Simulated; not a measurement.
# Calculations on Al₁₄SiP₁₆ and related structures

**1. Relaxation**

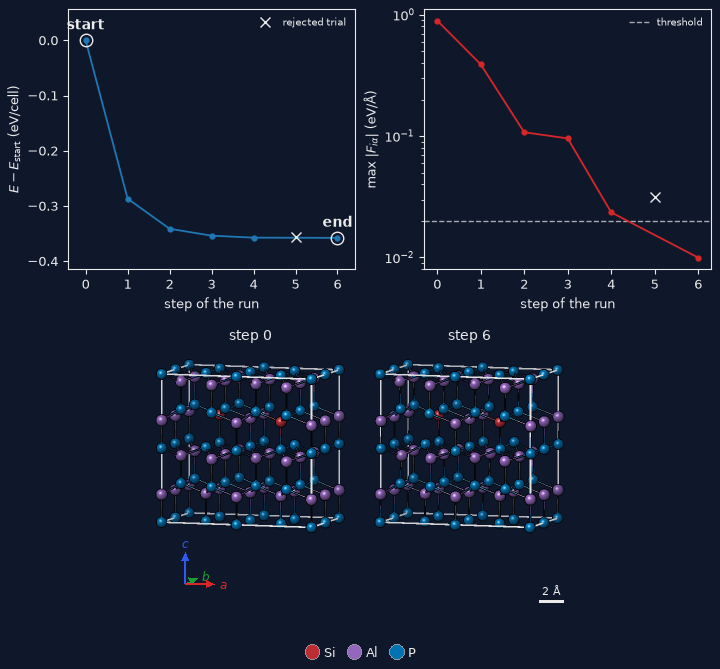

First and last geometry of a relaxation of a defect cell of composition Al14SiP16, with the history of the run. A ball-and-stick model of the conventional cell (2 times the calculation's cell) (origin shifted), seen slightly off an axis. Lengths and directions refer to the drawn axes.

Case: Si on a Al site beside a Al vacancy, charge +0, atoms relaxed.

Theory: DFT PBEsol, scalar-relativistic, plane waves, PAW.

The input:
```yaml
crystal:
  lattice:
    - [3.8616872883, 6.6886385864, 0.0]
    - [3.8616872884, -6.6886385864, 0.0]
    - [0.0, 0.0, -12.6792607023]
  atoms:
    - { symbol: Si, position: [0.1666666667, 0.3333333333, 0.4999565596] }
    - { symbol: Al, position: [0.1666666667, 0.3333333333, 0.9999565596] }
    - { symbol: Al, position: [0.1666666667, 0.8333333333, 0.9999565596] }
    - { symbol: Al, position: [0.6666666667, 0.3333333333, 0.4999565596] }
    - { symbol: Al, position: [0.6666666667, 0.3333333333, 0.9999565596] }
    - { symbol: Al, position: [0.6666666667, 0.8333333333, 0.4999565596] }
    - { symbol: Al, position: [0.6666666667, 0.8333333333, 0.9999565596] }
    - { symbol: Al, position: [0.3333333333, 0.6666666667, 0.2499565596] }
    - { symbol: Al, position: [0.3333333333, 0.6666666667, 0.7499565596] }
    - { symbol: Al, position: [0.3333333333, 0.1666666667, 0.2499565596] }
    - { symbol: Al, position: [0.3333333333, 0.1666666667, 0.7499565596] }
    - { symbol: Al, position: [0.8333333333, 0.6666666667, 0.2499565596] }
    - { symbol: Al, position: [0.8333333333, 0.6666666667, 0.7499565596] }
    - { symbol: Al, position: [0.8333333333, 0.1666666667, 0.2499565596] }
    - { symbol: Al, position: [0.8333333333, 0.1666666667, 0.7499565596] }
    - { symbol: P, position: [0.1666666667, 0.3333333333, 0.3125434404] }
    - { symbol: P, position: [0.1666666667, 0.3333333333, 0.8125434404] }
    - { symbol: P, position: [0.1666666667, 0.8333333333, 0.3125434404] }
    - { symbol: P, position: [0.1666666667, 0.8333333333, 0.8125434404] }
    - { symbol: P, position: [0.6666666667, 0.3333333333, 0.3125434404] }
    - { symbol: P, position: [0.6666666667, 0.3333333333, 0.8125434404] }
    - { symbol: P, position: [0.6666666667, 0.8333333333, 0.3125434404] }
    - { symbol: P, position: [0.6666666667, 0.8333333333, 0.8125434404] }
    - { symbol: P, position: [0.3333333333, 0.6666666667, 0.0625434404] }
    - { symbol: P, position: [0.3333333333, 0.6666666667, 0.5625434404] }
    - { symbol: P, position: [0.3333333333, 0.1666666667, 0.0625434404] }
    - { symbol: P, position: [0.3333333333, 0.1666666667, 0.5625434404] }
    - { symbol: P, position: [0.8333333333, 0.6666666667, 0.0625434404] }
    - { symbol: P, position: [0.8333333333, 0.6666666667, 0.5625434404] }
    - { symbol: P, position: [0.8333333333, 0.1666666667, 0.0625434404] }
    - { symbol: P, position: [0.8333333333, 0.1666666667, 0.5625434404] }
basis:
  ecutwfc: 420
  xc_grid: 2
kpoints:
  mp_grid: { grid: [2, 2, 2], shift: [0.0, 0.0, 0.0] }
hamiltonian:
  xc: pbesol
scf:
  occupations: { method: gaussian, width: 0.02 }
output:
  forces: true
  stress: false
  eigenvalues: true
  write_density: true
  write_potential: true
  elf: true
  volumetric_format: npy
relax:
  adjacent_minimum: "off"
  f_tol: 0.02
  max_steps: 60
```

Run as
```bash
dft run input.yaml --threads 4 --pin off --max-ram 8192MiB --backend cpu --events-out ev --progress --plain --runs-dir out
```

Read the history and describe the run.

Answer. It converged. The atom that moves furthest is P18 (0.26 Å roughly along +c). Largest moves by element: P 0.26 Å, Al 0.15 Å, Si 0.03 Å. The cell doesn't change. Some distances before and after: Si1–P25 2.367 → 2.268 Å, Si1–P16 2.376 → 2.292 Å, Al4–P27 2.367 → 2.445 Å, Al10–P16 2.367 → 2.428 Å. Bond angles that change, for instance: P18–Al12–P28 109.6° → 119.0°, P18–Al8–P24 109.6° → 117.7°, Al8–P22–Al12 109.4° → 116.5°. After 5 accepted moves (6 points after the start) the energy has fallen by 0.358 eV per cell of the calculation. The largest force component goes from 0.89 to 0.01 eV/Å. The line search rejected the trial step at point 5 of the run, counted from 0.

| step | E − E(0), meV/atom | largest force component, eV/Å | note |
| --- | --- | --- | --- |
| 0 | 0.00 | 0.8940 |  |
| 1 | -9.25 | 0.3901 |  |
| 2 | -11.01 | 0.1074 |  |
| 3 | -11.41 | 0.0957 |  |
| 4 | -11.53 | 0.0235 |  |
| 5 | -11.50 | 0.0313 | rejected |
| 6 | -11.54 | 0.0100 |  |

Limits of the set-up: the k-point mesh may be coarse for a cell with partly filled bands; the periodic images lie only 7.7 Å apart, so the values are limited by the cell's size.

**2. Relaxation**

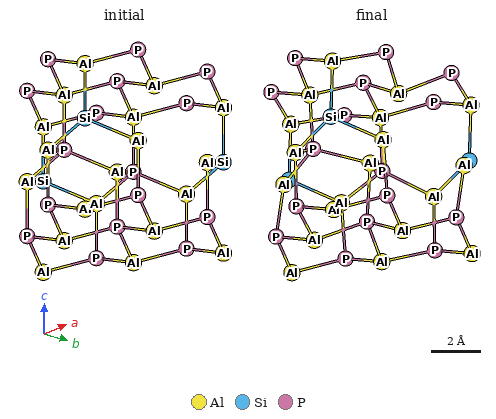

The structure of a defect cell of composition Al₁₆SiP₁₄ before (left) and after (right) a relaxation, at one scale.

Style: ball-and-stick. Shown: the atoms within 5.8 Å of the atom that moves most (axes of the conventional cell (2 times the calculation's cell) (origin shifted)), from a free direction. Lengths and directions refer to the drawn axes.

Case: Si on a P site beside a P vacancy, charge +0, atoms relaxed.

Theory: DFT PBEsol, scalar-relativistic, plane waves, PAW.

Input file:
```yaml
crystal:
  lattice:
    - [3.8616872883, 6.6886385864, 0.0]
    - [3.8616872884, -6.6886385864, 0.0]
    - [0.0, 0.0, -12.6792607023]
  atoms:
    - { symbol: Al, position: [0.1666666667, 0.3333333333, 0.4999565596] }
    - { symbol: Al, position: [0.1666666667, 0.3333333333, 0.9999565596] }
    - { symbol: Al, position: [0.1666666667, 0.8333333333, 0.4999565596] }
    - { symbol: Al, position: [0.1666666667, 0.8333333333, 0.9999565596] }
    - { symbol: Al, position: [0.6666666667, 0.3333333333, 0.4999565596] }
    - { symbol: Al, position: [0.6666666667, 0.3333333333, 0.9999565596] }
    - { symbol: Al, position: [0.6666666667, 0.8333333333, 0.4999565596] }
    - { symbol: Al, position: [0.6666666667, 0.8333333333, 0.9999565596] }
    - { symbol: Al, position: [0.3333333333, 0.6666666667, 0.2499565596] }
    - { symbol: Al, position: [0.3333333333, 0.6666666667, 0.7499565596] }
    - { symbol: Al, position: [0.3333333333, 0.1666666667, 0.2499565596] }
    - { symbol: Al, position: [0.3333333333, 0.1666666667, 0.7499565596] }
    - { symbol: Al, position: [0.8333333333, 0.6666666667, 0.2499565596] }
    - { symbol: Al, position: [0.8333333333, 0.6666666667, 0.7499565596] }
    - { symbol: Al, position: [0.8333333333, 0.1666666667, 0.2499565596] }
    - { symbol: Al, position: [0.8333333333, 0.1666666667, 0.7499565596] }
    - { symbol: Si, position: [0.1666666667, 0.3333333333, 0.3125434404] }
    - { symbol: P, position: [0.1666666667, 0.3333333333, 0.8125434404] }
    - { symbol: P, position: [0.1666666667, 0.8333333333, 0.8125434404] }
    - { symbol: P, position: [0.6666666667, 0.3333333333, 0.3125434404] }
    - { symbol: P, position: [0.6666666667, 0.3333333333, 0.8125434404] }
    - { symbol: P, position: [0.6666666667, 0.8333333333, 0.3125434404] }
    - { symbol: P, position: [0.6666666667, 0.8333333333, 0.8125434404] }
    - { symbol: P, position: [0.3333333333, 0.6666666667, 0.0625434404] }
    - { symbol: P, position: [0.3333333333, 0.6666666667, 0.5625434404] }
    - { symbol: P, position: [0.3333333333, 0.1666666667, 0.0625434404] }
    - { symbol: P, position: [0.3333333333, 0.1666666667, 0.5625434404] }
    - { symbol: P, position: [0.8333333333, 0.6666666667, 0.0625434404] }
    - { symbol: P, position: [0.8333333333, 0.6666666667, 0.5625434404] }
    - { symbol: P, position: [0.8333333333, 0.1666666667, 0.0625434404] }
    - { symbol: P, position: [0.8333333333, 0.1666666667, 0.5625434404] }
basis:
  ecutwfc: 420
  xc_grid: 2
kpoints:
  mp_grid: { grid: [2, 2, 2], shift: [0.0, 0.0, 0.0] }
hamiltonian:
  xc: pbesol
scf:
  occupations: { method: gaussian, width: 0.02 }
output:
  forces: true
  stress: false
  eigenvalues: true
  write_density: true
  write_potential: true
  elf: true
  volumetric_format: npy
relax:
  adjacent_minimum: "off"
  f_tol: 0.02
  max_steps: 60
```

Launched with:
```bash
dft run input.yaml --threads 4 --pin off --max-ram 8192MiB --backend cpu --events-out ev --progress --plain --runs-dir out
```

Question: What changed between the two?

Answer: The atom that moves furthest is Al13 (0.43 Å along [1 0 1]). By element the largest moves are Al 0.43 Å, P 0.22 Å, Si 0.17 Å. The lattice vectors keep their values. Among the contacts that change: Al13–P28 2.376 → 2.497 Å, Al13–P20 2.367 → 2.417 Å, Al11–P20 2.367 → 2.322 Å, Al6–P28 2.367 → 2.403 Å. Among the angles between lasting bonds that change: Al9–Si17–Al11 109.4° → 85.7°, P25–Al3–P27 109.4° → 97.8°, P20–Al13–P28 109.6° → 99.5°. The energy falls by 0.198 eV per cell of the calculation in 9 geometry steps. Largest force component: 0.3 eV/Å at the start, 0.0027 eV/Å at the end.

Limits of the set-up: the periodic images lie only 7.7 Å apart, so the values are limited by the cell's size.

**3. Path**

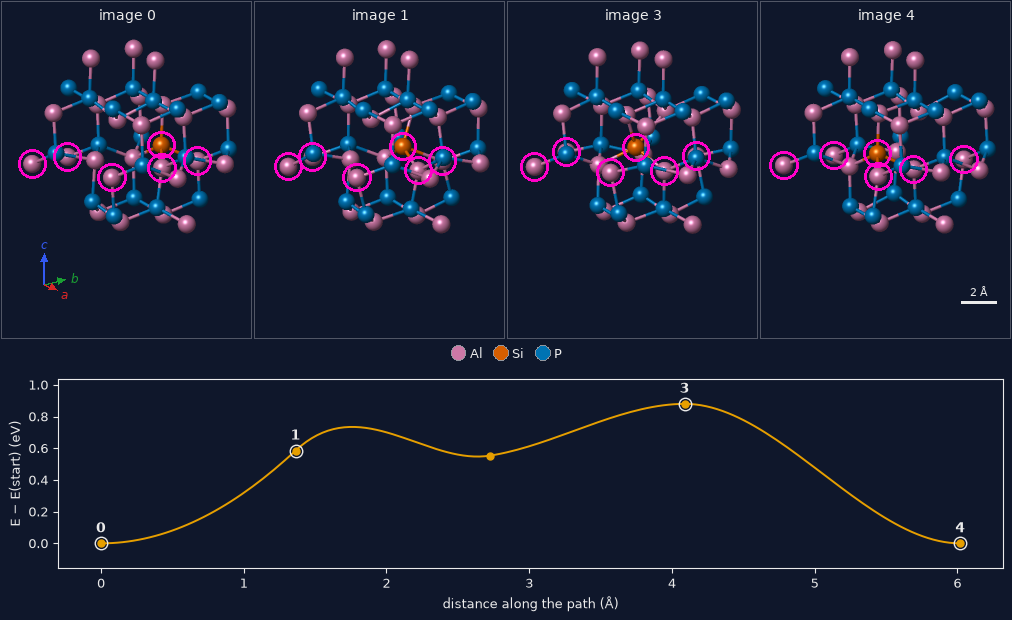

A nudged-elastic-band calculation for a defect cell of composition Al₁₆SiP₁₄ (31 atoms in the cell). Images are numbered from 0 (start) to 4 (end). A ball-and-stick model of the atoms within 6.1 Å of the middle of the path, seen slightly off an axis. The atoms that move most are ringed. Bonds to atoms that aren't drawn are left out.

These are results of an electronic-structure code, DFT PBEsol, scalar-relativistic, plane waves, PAW, not measurements. Set-up: plane-wave cutoff 420 eV; k-point mesh 2 × 2 × 2; Gaussian smearing 0.02 eV; 3 movable images; climbing image.

Q: Read off the barrier and say what moves.

A: The barrier is about 0.88 eV in both directions, with image 3 at the top; the ends have the same energy. The profile has 2 maxima (images 1, 3) with a dip at image 2 (+0.55 eV), so the process runs in steps. The path has more than one stage, and so few images may leave a stage unresolved. The Si atom travels furthest, 3.86 Å from end to end, along −b, on a path that bends up to 0.36 Å away from the straight line. At the highest image its nearest neighbour (Al) is 2.38 Å away, against 2.36 Å at the start, and the surrounding atoms stand up to 0.69 Å off the mean of their end positions. The band converged in 29 iterations. The largest component of the band force went from 15 to 0.031 eV/Å. The climbing image converged on the top of the path. Its curvatures weren't checked.

Limits of the set-up: the periodic images lie only 7.7 Å apart, so the values are limited by the cell's size.

Cost: 11 min on 4 threads of Intel(R) Xeon(R) Platinum 8259CL CPU @ 2.50GHz (Skylake/Cascade Lake), on a shared host, peak memory 2.7 GiB.
